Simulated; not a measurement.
Run report: WSi₆, single-point calculation (part 2 of 2)

WSi₆ (slab, 7 atoms in the cell); DFT PBEsol, scalar-relativistic, plane waves, PAW, spin-polarised; cutoff 420 eV, 9×9×1 k-mesh, Gaussian smearing of 0.05 eV, collinear spins. The structure derives from a Materials Project entry. It belongs to a series of runs on one base structure; here: W lifted by +3.00 A from its best place.

Geometry of the input (Å; fractional positions):
```
3.8249  0.0000  0.0000
-1.9124  3.3125  0.0000
0.0000  0.0000  26.1211
Si 0.6667  0.3333  0.3254
Si 0.3333  0.6667  0.3559
Si 0.3333  0.6667  0.4465
Si 0.6667  0.3333  0.4756
Si 0.6667  0.3333  0.5673
Si 0.3333  0.6667  0.5929
W  1.0000  1.0000  0.7335
```

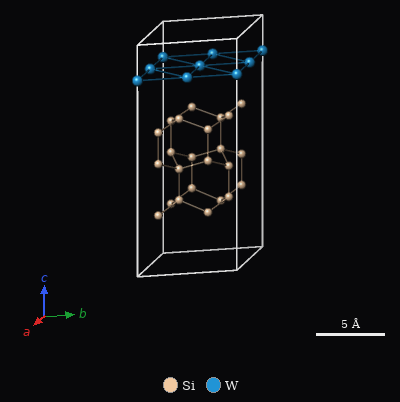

Figure 1. The input geometry (ball-and-stick view of the 2 × 2 repeat of the cell, with the vacuum cut short, seen slightly off an axis). An atom can appear more than once, as a periodic image.

## Output, continued
```
Internal energy: -13975.657968 eV  (E = F + TS)
E sigma→0 (E₀):  -13975.659462 eV
Entropy (-TS):   -0.002987 eV (-0.427 meV/atom)
Fermi energy:    0.586925 eV
Dipole field:    D = 0.009100 V/Å  (p = 0.016643 e·Å, saw-weighted, corrected)
Work function:   Φ+ = 4.6290 eV   Φ− = 4.8667 eV
Levels:          The Fermi level and band energies are counted from a zero that moves with the ramp; work functions are not
--- Per-component energies (eV) ---
  E_band       = -477.027015
  E_kinetic    = 677.950559
  E_local      = -11518.635493  (includes V_loc(G=0)·N_el)
  E_nonlocal   = 165.413407
  E_hartree    = 5423.608789
  E_xc         = -582.823882
  E_vxc        = -505.904577  (∫ρ·V_xc dr)
  E_paw        = -11430.349030  (= ΣΔE_a)
  E_vpaw       = -142.792188  (= ΣTr[D̂ρ^β])
  E_aug_tail   = -0.000025  (compensation charges beyond the density's cutoff)
  E_efield     = 0.000076  (sawtooth field / dipole correction)
  E_vefield    = -0.286062  (∫n·V_field dr)
  E_ewald      = 3288.766475
  E_core_change = 0.411156  (= ΣΔE_core)
  E_smearing   = -0.002987  (= −TS)
  E_closure    = -0.000000  (closes the sum)
  Σ components = -13975.660955   (vs F -13975.660955, Δ=0.00e0)
--- Forces (eV/Å), atoms counted from 1 ---
  atom   1  Si    -0.00000000    -0.00000000     0.41426500
  atom   2  Si    -0.00000000     0.00000000    -0.58050013
  atom   3  Si     0.00000000     0.00000000     0.04363380
  atom   4  Si     0.00000000    -0.00000000     0.06089963
  atom   5  Si    -0.00000000    -0.00000000    -0.10040719
  atom   6  Si     0.00000000     0.00000000     0.73651197
  atom   7  W     -0.00000000    -0.00000000    -0.57437809
  max |Σ_I F_I| component: 2.50e-5 eV/Å
--- Stress (GPa, compression-positive) ---
       -2.321524       0.000000      -0.000000
        0.000000      -2.321524       0.000000
       -0.000000       0.000000      -0.821456
  P = ⅓ Tr σ = -1.8215 GPa (-18.215 kbar)
--- Band table (eV; the first three rows and the last of 24) ---
  k-point 0 ↑: bands = ["-74.0044", "-38.4181", "-38.4181", "-38.3092", "-11.1775", "-10.3889", "-9.4535", "-5.3441", "-3.7777", "-2.9768", "-0.5992", "-0.5764", "-0.5764", "-0.2294", "-0.2294", "-0.0139", "-0.0139", "0.0204", "0.4863", "0.4863", "0.6005", "0.6005", "1.1659", "2.0231", "2.7410", "3.1589", "3.1589", "3.4388"]
  k-point 1 ↑: bands = ["-74.0043", "-38.4217", "-38.4190", "-38.3089", "-11.0326", "-10.2440", "-9.3063", "-5.2704", "-3.5882", "-2.9248", "-1.6516", "-1.0200", "-0.8560", "-0.6401", "-0.3512", "-0.3036", "-0.2889", "-0.0999", "0.0614", "0.3369", "0.3891", "0.4633", "1.3420", "2.4487", "3.0189", "3.3520", "3.6252", "3.6389"]
  k-point 2 ↑: bands = ["-74.0041", "-38.4307", "-38.4214", "-38.3079", "-10.6054", "-9.8168", "-8.8711", "-5.2143", "-3.5262", "-3.1344", "-2.8114", "-2.2845", "-1.8879", "-1.3855", "-0.8026", "-0.5026", "-0.3065", "-0.1939", "-0.1670", "0.2421", "0.3949", "0.4345", "1.1285", "2.1280", "2.7341", "3.4160", "3.6513", "4.5446"]
  k-point 11 ↓: bands = ["-72.6451", "-36.7075", "-36.7075", "-36.2502", "-8.1508", "-7.9970", "-7.1158", "-6.6331", "-6.0581", "-5.9641", "-4.2448", "-3.5531", "-2.7835", "-1.9664", "-1.9293", "0.0908", "0.9195", "1.2817", "1.3738", "2.1593", "2.2124", "2.3055", "2.8463", "3.3398", "4.0834", "4.1905", "4.5692", "5.7187"]
--- Löwdin populations: 7 sites ---
  site symbol       q [e]    m [muB]
     0     Si      3.9421     0.5292
     1     Si      3.9670    -0.0020
     2     Si      3.9582     0.0690
     3     Si      3.9622    -0.0429
     4     Si      3.9459     0.0285
     5     Si      3.9970    -0.3694
     6      W     13.8301     4.1207
  spilling = 0.010458 (of n_electrons = 38.000000)
```

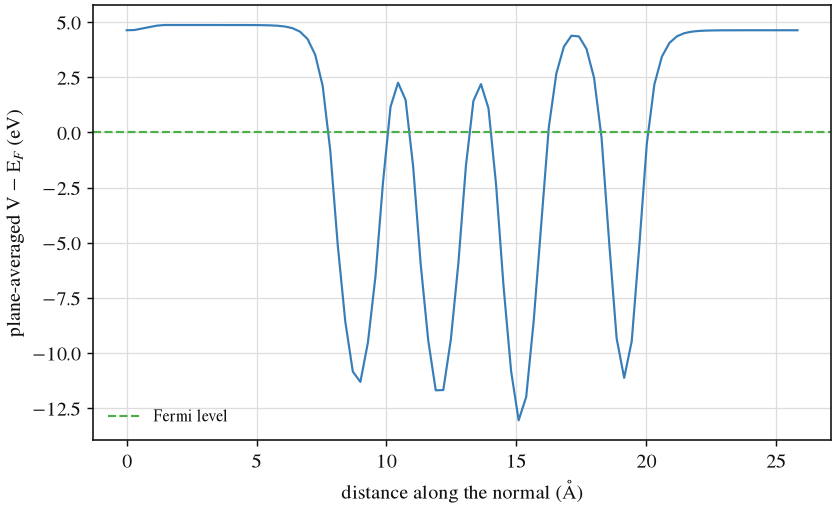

Figure 2. Plane average of the electrostatic potential energy of an electron across the cell, from the Fermi level. The vacuum level lies 4.63 eV above the Fermi level on the upper side and 4.87 eV on the lower.

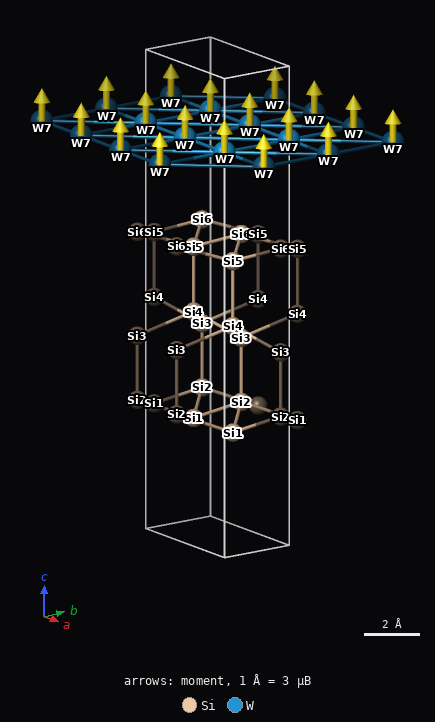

Figure 3. Magnetic moments of the sites as yellow arrows (ball-and-stick view of the 2 × 1 repeat of the cell, with the vacuum cut short, seen slightly off an axis; neighbours outside the cell are drawn fainter; atoms are numbered from 1 in the order of the input); small moments hardly show. The run is collinear, so the axis drawn is arbitrary. Site moments: W7 (3.65 μB); Si1 (0.16 μB); Si6 (−0.11 μB). They are counted near the atoms and needn't add up to the moment of the cell.

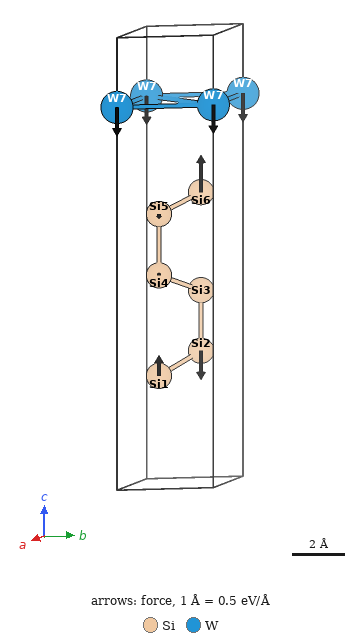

Figure 4. Forces on the atoms as black arrows (ball-and-stick view of the cell of the calculation, with the vacuum cut short, seen slightly off an axis; atoms are numbered from 1 in the order of the input); the smallest are left out. The largest act on Si6 (0.74 eV/Å); Si2 (0.58 eV/Å); W7 (0.57 eV/Å); Si1 (0.41 eV/Å). The geometry is not a stationary point of this energy.

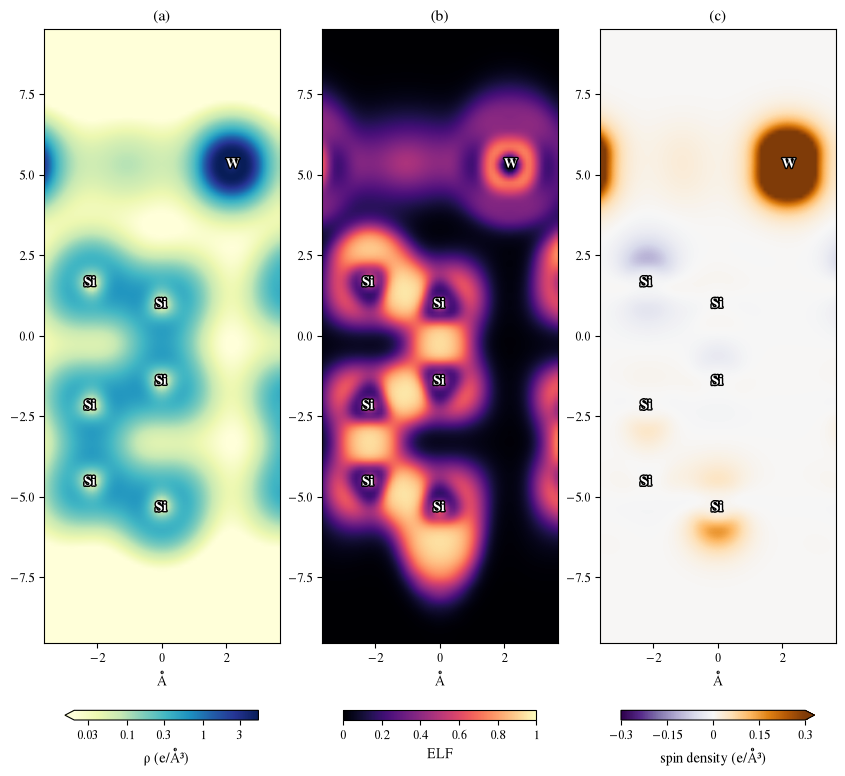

Figure 5. (a) valence pseudo-density; (b) ELF; (c) spin density (up minus down) on the (110) plane of the calculation cell, a cut from vacuum to vacuum. The density dies away to nearly zero in the vacuum. The strong features right at W lie inside the PAW spheres (semicore, d or f shells) and say nothing about bonding. The largest spin moments sit on W: +3.6 μB in one cell of 7 atoms: a single local moment. The cell of the calculation (7 atoms) carries 4.4 μB net. The plotted fields are those of the smooth pseudo-waves, so they aren't physical inside the PAW spheres.

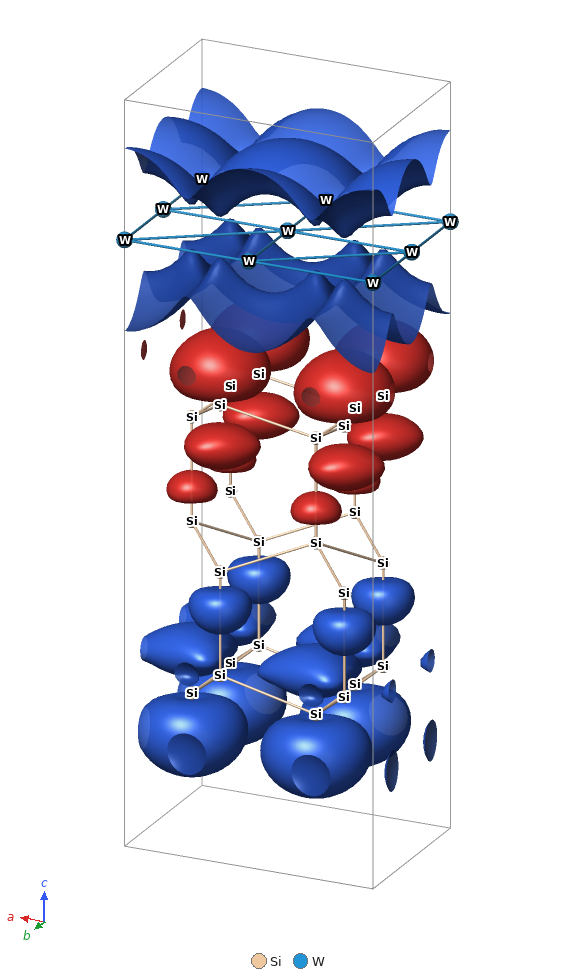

Figure 6. Isosurfaces of the spin density (up minus down) at +0.015 (blue) and −0.015 e/Å³ (red), seen at an oblique angle. Sticks mark near contacts. The largest spin moments sit on W: +3.6 μB in one cell of 7 atoms: a single local moment. The cell of the calculation (7 atoms) carries 4.4 μB net.

## Results in brief

```json
{"quantity": "outcome", "value": "converged"}
{"quantity": "electrons treated", "value": "38"}
{"quantity": "free energy", "value": "−13975.6610 eV"}
{"quantity": "work function, top face", "value": "4.63 eV"}
{"quantity": "work function, bottom face", "value": "4.87 eV"}
{"quantity": "Fermi energy", "value": "0.587 eV"}
{"quantity": "gap on the k-point mesh", "value": "none (metallic)"}
{"quantity": "net moment of the cell", "value": "4.40 μB"}
{"quantity": "integrated absolute moment", "value": "5.18 μB"}
{"quantity": "work function (upper face)", "value": "4.63 eV"}
{"quantity": "largest force (length of the vector)", "value": "0.737 eV/Å"}
{"quantity": "hardware", "value": "1 thread of Arm Neoverse V2, 24 GiB of memory available, shared host"}
{"quantity": "wall time", "value": "37 s"}
{"quantity": "peak memory", "value": "0.59 GiB"}
```

The program warns: no lower state was ruled out; the exchange-correlation potential is rough where the density is thin. Spin–orbit coupling is left out, which matters for W.
